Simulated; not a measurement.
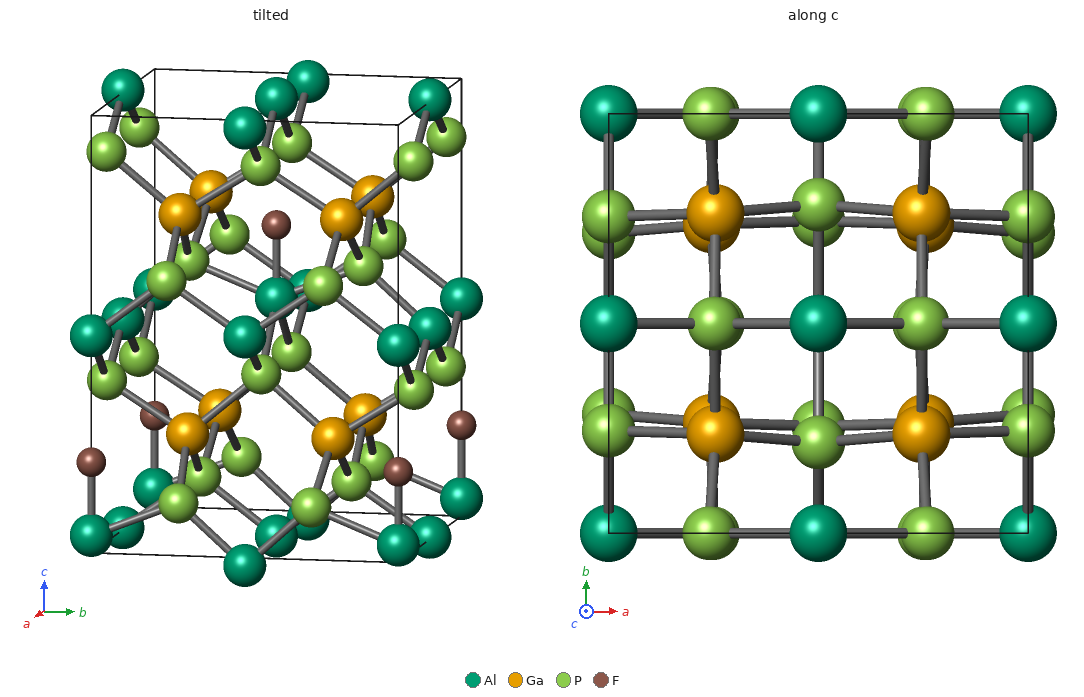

Crystal structure, ball-and-stick style, seen slightly off an axis and along the c axis. Lines trace the edges of the conventional unit cell.

Counted as bonded: Al–F up to 2.31 Å, Al–P up to 2.96 Å, Ga–P up to 2.98 Å (cut-off distances).

The composition is Al4Ga4P8F.

Question: To which atoms is each Ga bonded?

Answer: Four P in a tetrahedral arrangement.

Question: To which atoms is each P bonded?

Answer: Two Al and two Ga in a distorted tetrahedral arrangement.

Question: In how many dimensions do the bonds extend?

Answer: The bonds build a three-dimensional framework.

Source of the structure: a structure listed in the Materials Project, repeated into a supercell with a point defect put in. Later steps of the study changed the cell or its atoms. It was the input of a calculation with the program.

Cost: a run of the PBE path search behind this (17 atoms in its input) needed 5.1 min on 4 threads of Arm Neoverse V1, with a peak memory of 2.2 GiB. The host was shared with other jobs. The program was a development build.
